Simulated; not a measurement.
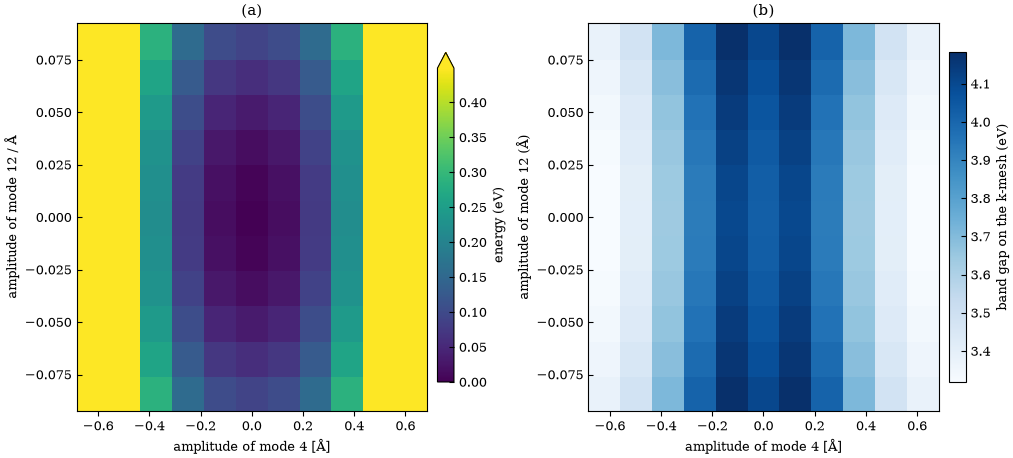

ZrO₂ (P4_2/nmc, No. 137; 6 atoms in the cell). The energy is mapped over two normal modes frozen in (zone-centre modes of the 6-atom cell of this scan). Coordinates scanned: (1) amplitude of mode 4 (115 cm⁻¹), largest displacement; (2) amplitude of mode 12 (434 cm⁻¹), largest displacement. Nothing is relaxed (the cell and all other modes fixed). The grid has 11 × 11 points; 36 points were computed and 85 follow by symmetry. Points are written as (first, second). All energies are given in eV per cell relative to the lowest grid point. All numbers below come from DFT PBEsol, scalar-relativistic, plane waves, PAW. Settings: cutoff 520 eV, k-mesh 6×6×6, gaussian smearing 0.05 eV, no spin polarisation.

Panel (a) is the energy and panel (b) the computed band gap on the k-mesh on the same grid.

Drawn: one coloured cell a grid point, one colour for all values above the top of the scale.

> How does the band gap on the k-mesh vary over the map, and what is it at the lowest grid point?

It runs from 3.32 eV at (−0.622 Å, 0.000 Å) to 4.18 eV at (−0.124 Å, −0.084 Å). At the lowest grid point, (0.000 Å, 0.000 Å), it is 4.03 eV.

```csv
"second ↓, first →",−0.622,−0.498,−0.373,−0.249,−0.124,0.000,0.124,0.249,0.373,0.498,0.622
0.084,3.38,3.48,3.71,4.01,4.18,4.11,4.18,4.01,3.71,3.48,3.38
0.067,3.36,3.46,3.69,3.98,4.16,4.08,4.16,3.98,3.69,3.46,3.36
0.050,3.34,3.43,3.67,3.96,4.14,4.06,4.14,3.96,3.67,3.43,3.34
0.034,3.33,3.42,3.65,3.94,4.13,4.04,4.13,3.94,3.65,3.42,3.33
0.017,3.32,3.41,3.64,3.94,4.11,4.03,4.11,3.94,3.64,3.41,3.32
0.000,3.32,3.40,3.64,3.93,4.10,4.03,4.10,3.93,3.64,3.40,3.32
−0.017,3.32,3.41,3.64,3.94,4.11,4.03,4.11,3.94,3.64,3.41,3.32
−0.034,3.33,3.42,3.65,3.94,4.13,4.04,4.13,3.94,3.65,3.42,3.33
−0.050,3.34,3.43,3.67,3.96,4.14,4.06,4.14,3.96,3.67,3.43,3.34
−0.067,3.36,3.46,3.69,3.98,4.16,4.08,4.16,3.98,3.69,3.46,3.36
−0.084,3.38,3.48,3.71,4.01,4.18,4.11,4.18,4.01,3.71,3.48,3.38
```

PAW datasets: the set soft_1.

Timing: the run behind this (6 atoms in its input) took 6.5 min (wall time) on 2 threads of Arm Neoverse V1. Command: `dft run input.yaml --threads 2 --pin off --max-ram 4096MiB --backend cpu --events-out ev --progress --plain --runs-dir out`. The host was shared, so the time is rough. The program was a development build.
